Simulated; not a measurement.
**P: one change and its effect**

System: P (Fm-3m, 1 atom in the cell).
Method of the first run: DFT PBE, scalar-relativistic, plane waves, PAW, no spin polarisation.

The structure was made by swapping elements on the sites of another compound; it need not be a known phase. Text and figures count atoms from 1; the logs count them from 0 in places.

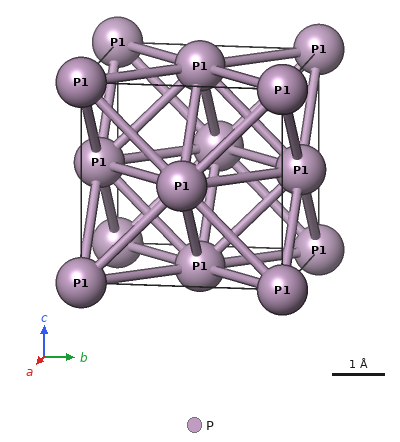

Fig. 1: The structure as given in the input (ball-and-stick view of the cell 4 times as large as that of the calculation, set on its symmetry axes, seen slightly off an axis; atoms are numbered from 1 in the order of the input). Near neighbours in the crystal (not all of them lie inside the picture): P has 12 P at 2.80 Å.

### The input, the first run
```yaml
crystal:
  lattice:
    - [0.0, 1.9809827109, 1.9809827109]
    - [1.9809827109, 0.0, 1.9809827109]
    - [1.9809827109, 1.9809827109, 0.0]
  atoms:
    - { symbol: P, position: [0.0, 0.0, 0.0] }
basis:
  ecutwfc: 420
kpoints:
  mp_grid: { grid: [8, 8, 8] }
hamiltonian:
  xc: pbe
scf:
  occupations: { method: gaussian, width: 0.1 }
output:
  forces: true
  stress: true
  eigenvalues: true
```

Hardware: 1 thread of an Arm (aarch64) CPU, shared host.

### Output, shortened to warnings, some set-up lines, iterations and results (the first run)
```
Basis set: ecut = 420 eV, 307 PW (Γ), exchange–correlation on 40×40×40 points (8 copies of the dense FFT grid, shifted against one another)
Symmetry: 48 space group operations
k-points: 29 of 512
Initial density: superposition of atomic densities (neutral atoms: chi_scale 0, normalization atom), corrected by the library's trained network
[...]
SCF iter   1: F=—  HF=-754.774857 eV  |F-HF|=—  |Δ(HF+E_count)|=         —  Δρ=1.72e-3  dr2=2.53e-4  ethr=1.77e-3  ⟨swp⟩=6.4  Hψ=1920  notcnv=0
SCF iter   2: F=—  HF=-754.775051 eV  |F-HF|=—  |Δ(HF+E_count)|=   1.94e-4  Δρ=8.66e-4  dr2=6.92e-5  ethr=5.06e-6  ⟨swp⟩=2.1  Hψ=477  notcnv=0
SCF iter   3: F=—  HF=-754.775111 eV  |F-HF|=—  |Δ(HF+E_count)|=   5.99e-5  Δρ=1.43e-4  dr2=2.79e-6  ethr=1.38e-6  ⟨swp⟩=2.0  Hψ=250  notcnv=0
SCF iter   4: F=—  HF=-754.775110 eV  |F-HF|=—  |Δ(HF+E_count)|=   1.04e-6  Δρ=4.56e-5  dr2=3.08e-7  ethr=5.57e-8  ⟨swp⟩=2.0  Hψ=248  notcnv=0
SCF iter   5: F=-754.775110 eV  HF=-754.775110 eV  |F-HF|=7.86e-10  |Δ(HF+E_count)|=   1.39e-7  Δρ=3.00e-6  dr2=1.44e-9  ethr=6.15e-9  ⟨swp⟩=2.5  Hψ=256  notcnv=0
SCF iter   6: F=-754.775110 eV  HF=-754.775110 eV  |F-HF|=1.23e-10  |Δ(HF+E_count)|=  5.51e-10  Δρ=1.12e-6  dr2=2.04e-10  ethr=2.87e-11  ⟨swp⟩=3.6  Hψ=1075  notcnv=0
SCF 1 converged in 6 iterations: F = -754.775110 eV  dr2 = 2.04e-10
SCF converged after 6 iterations
Free energy (F): -754.775110 eV
Harris-Foulkes:  -754.775110 eV  (|F-HF|=1.23e-10)
Internal energy: -754.763927 eV  (E = F + TS)
E sigma→0 (E₀):  -754.769519 eV
Entropy (-TS):   -0.011183 eV (-11.183 meV/atom)
Fermi energy:    9.896147 eV
--- Per-component energies (eV) ---
  E_band       = 19.687822
  E_kinetic    = 67.949658
  E_local      = -21.838804  (includes V_loc(G=0)·N_el)
  E_nonlocal   = 33.615325
  E_hartree    = 3.529743
  E_xc         = -60.540189
  E_vxc        = -59.662856  (∫ρ·V_xc dr)
  E_paw        = -569.185354  (= ΣΔE_a)
  E_vpaw       = -7.435038  (= ΣTr[D̂ρ^β])
  E_aug_tail   = 0.000003  (compensation charges beyond the density's cutoff)
  E_ewald      = -208.294310
  E_smearing   = -0.011183  (= −TS)
  E_closure    = -0.000000  (closes the sum)
  Σ components = -754.775110   (vs F -754.775110, Δ=0.00e0)
--- Forces (eV/Å), atoms counted from 1 ---
  atom   1  P      0.00000000     0.00000000    -0.00000000
  max |Σ_I F_I| component: 2.31e-33 eV/Å
--- Stress (GPa, compression-positive) ---
       -3.675588       0.000000       0.000000
       -0.000000      -3.675588       0.000000
       -0.000000       0.000000      -3.675588
  P = ⅓ Tr σ = -3.6756 GPa (-36.756 kbar)
```

The second run used a changed input.

### The two runs side by side

| quantity | the first run | the second run |
| --- | --- | --- |
| outcome | converged | converged |
| free energy per atom (eV) | −754.7751 | −754.8149 |
| energy per atom, smearing taken to zero (eV) | −754.7695 | −754.8136 |
| gap on the mesh (eV) | 0.00 | 0.00 |
| pressure (GPa) | −3.68 | −5.53 |
| largest force (eV/Å) | 0.000 | 0.000 |
| SCF iterations | 6 | 6 |
| irreducible k-points | 29 | 195 |
| plane waves at Γ | 307 | 307 |

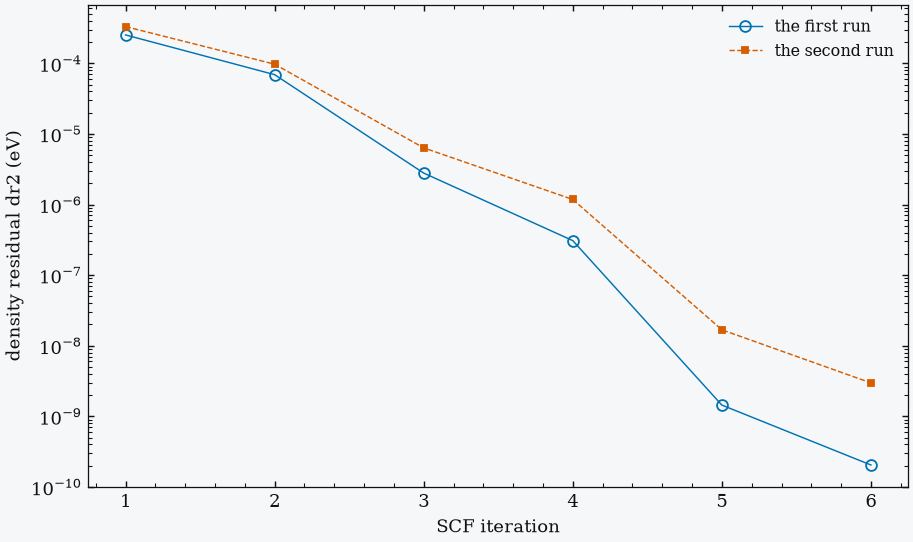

Fig. 2: Convergence of the two runs: density residual dr2 against the SCF iteration. The first run takes 6 iterations in all, and the second run takes 6.

What was changed in the input?

The change (lines with − go, lines with + come):
```diff
-  mp_grid: { grid: [8, 8, 8] }
+  mp_grid: { grid: [18, 18, 18] }
```

The free energy of the second run is 39.8 meV per atom lower, which measures how much it depends on this numerical setting. The pressure goes from −3.68 to −5.53 GPa. The number of SCF iterations is the same. The irreducible k-points go from 29 to 195.

### Output, shortened to warnings, some set-up lines, iterations and results (the second run)
```
Basis set: ecut = 420 eV, 307 PW (Γ), exchange–correlation on 40×40×40 points (8 copies of the dense FFT grid, shifted against one another)
Symmetry: 48 space group operations
k-points: 195 of 5832
Initial density: superposition of atomic densities (neutral atoms: chi_scale 0, normalization atom), corrected by the library's trained network
[...]
SCF iter   1: F=—  HF=-754.814692 eV  |F-HF|=—  |Δ(HF+E_count)|=         —  Δρ=1.78e-3  dr2=3.32e-4  ethr=1.77e-3  ⟨swp⟩=6.3  Hψ=13178  notcnv=0
SCF iter   2: F=—  HF=-754.814892 eV  |F-HF|=—  |Δ(HF+E_count)|=   1.99e-4  Δρ=9.40e-4  dr2=9.74e-5  ethr=6.64e-6  ⟨swp⟩=2.0  Hψ=3217  notcnv=0
SCF iter   3: F=—  HF=-754.814945 eV  |F-HF|=—  |Δ(HF+E_count)|=   5.34e-5  Δρ=1.97e-4  dr2=6.35e-6  ethr=1.95e-6  ⟨swp⟩=2.1  Hψ=1732  notcnv=0
SCF iter   4: F=—  HF=-754.814942 eV  |F-HF|=—  |Δ(HF+E_count)|=   2.51e-6  Δρ=8.78e-5  dr2=1.18e-6  ethr=1.27e-7  ⟨swp⟩=1.4  Hψ=1392  notcnv=0
SCF iter   5: F=-754.814942 eV  HF=-754.814942 eV  |F-HF|=8.57e-9  |Δ(HF+E_count)|=   5.90e-7  Δρ=1.04e-5  dr2=1.68e-8  ethr=2.36e-8  ⟨swp⟩=2.1  Hψ=1746  notcnv=0
SCF iter   6: F=-754.814942 eV  HF=-754.814942 eV  |F-HF|=1.77e-9  |Δ(HF+E_count)|=   4.63e-9  Δρ=4.30e-6  dr2=2.97e-9  ethr=3.37e-10  ⟨swp⟩=4.0  Hψ=7269  notcnv=0
SCF 1 converged in 6 iterations: F = -754.814942 eV  dr2 = 2.97e-9
SCF converged after 6 iterations
Free energy (F): -754.814942 eV
Harris-Foulkes:  -754.814942 eV  (|F-HF|=1.77e-9)
Internal energy: -754.812319 eV  (E = F + TS)
E sigma→0 (E₀):  -754.813630 eV
Entropy (-TS):   -0.002623 eV (-2.623 meV/atom)
Fermi energy:    10.184293 eV
--- Per-component energies (eV) ---
  E_band       = 19.608467
  E_kinetic    = 67.823877
  E_local      = -21.666855  (includes V_loc(G=0)·N_el)
  E_nonlocal   = 33.511062
  E_hartree    = 3.499695
  E_xc         = -60.518972
  E_vxc        = -59.638954  (∫ρ·V_xc dr)
  E_paw        = -569.166818  (= ΣΔE_a)
  E_vpaw       = -7.420237  (= ΣTr[D̂ρ^β])
  E_aug_tail   = 0.000003  (compensation charges beyond the density's cutoff)
  E_ewald      = -208.294310
  E_smearing   = -0.002623  (= −TS)
  E_closure    = -0.000000  (closes the sum)
  Σ components = -754.814942   (vs F -754.814942, Δ=0.00e0)
--- Forces (eV/Å), atoms counted from 1 ---
  atom   1  P     -0.00000000    -0.00000000     0.00000000
  max |Σ_I F_I| component: 3.29e-32 eV/Å
--- Stress (GPa, compression-positive) ---
       -5.529927       0.000000       0.000000
        0.000000      -5.529927       0.000000
        0.000000       0.000000      -5.529927
  P = ⅓ Tr σ = -5.5299 GPa (-55.299 kbar)
```

For the second run: The cell is under a tension of 5.5 GPa at this level, so it is not at its volume of zero pressure.

Timing: of two timed runs behind this (PBE single point), the shorter took 0.43 s of wall time and the longer 1.7 s, on one thread (processor not recorded). The program was a development build.
